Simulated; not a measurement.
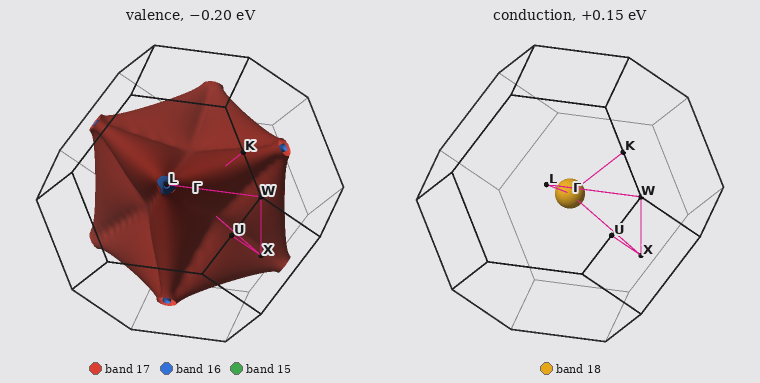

Na2Te (Fm-3m): constant-energy surfaces at both band edges (energies from each edge).

Level of theory: DFT PBE, scalar-relativistic, plane waves, PAW; levels and slopes on a dense k mesh at the converged density. No spin polarisation. k mesh for the levels: 28×28×28. The geometry was not relaxed.

Masses come from a second pass at points close to the extrema; at the energies drawn a band may no longer be parabolic.

What kind of gap has this crystal, and what size does the calculation give?

Answer. The gap is direct, 2.05 eV at this level of theory, which underestimates gaps and can reorder valleys that lie close.

Give the valleys and their effective masses.

Answer. Valence band (extrema up to 0.20 eV from the edge): one maximum at Γ, three bands meeting there, with masses of 0.29 and 1.61 mₑ among them, each the same along x, y and z. Band 17 forms the valence edge; band 16 meets it there and band 15 meets it there.
Conduction band (extrema up to 0.15 eV from the edge): one minimum at Γ, mass 0.21 mₑ in all directions. Band 18 forms the conduction edge.

Where one band's surface lies inside another's, the outer one hides all or part of it.

Spin-orbit coupling, left out here, can change the gap, its kind, the place of the band edges and the masses, since the compound holds Te.

Timing: the run behind this (3 atoms in its input) took 63 s on one thread of Arm Neoverse V1, with a peak memory of 0.85 GiB. Command: `dft run input.yaml --threads 1 --pin off --max-ram 3072MiB --backend cpu --events-out ev --progress --plain --runs-dir out`. The host was shared, and the program was a development build.
